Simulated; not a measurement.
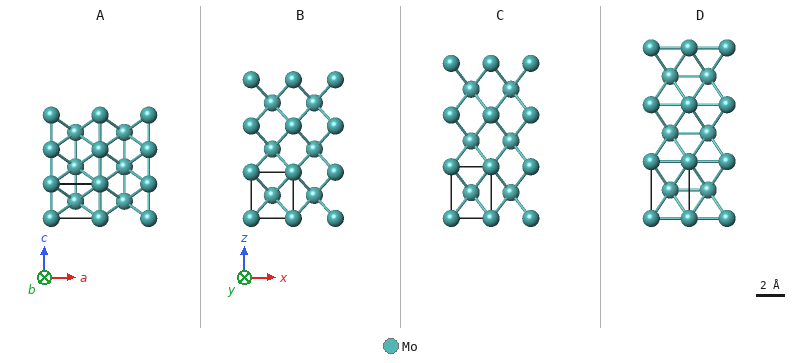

A scan of a crystal of Mo (Im-3m) along one coordinate. x, y and z are the Cartesian axes of the input. A ball-and-stick model of the conventional cell (2 times the calculation's cell), repeated 2 × 3 × 3 with one cell outlined, seen along the b axis. Lengths and directions refer to the drawn axes.

These are results of DFT LDA, scalar-relativistic, plane waves, PAW, not measurements. (plane-wave cutoff 420 eV; k-point mesh 24 × 24 × 24; occupations gaussian; smearing width 0.15 eV; no spin polarisation). Energies (free energies at the smearing named) are counted from the cell as listed in its source, which wasn't relaxed.

Question: What is being scanned?

Answer: The ratio of the cell's length along z to its lengths across, counted as 1 for the reference, is changed at fixed volume (a tetragonal or Bain path), with the atoms kept at their fractional coordinates. In the frames the relative ratio is 0.707 (A), 1.10 (B), 1.30 (C), 1.50 (D). Their energies are 589 meV/atom, 84 meV/atom, 374 meV/atom, 403 meV/atom.

Run times: 11 of the runs behind this (LDA single point) needed 3.1 to 9.8 s of wall time each (median 7.9 s), on one thread (processor not recorded). The program was a development build.
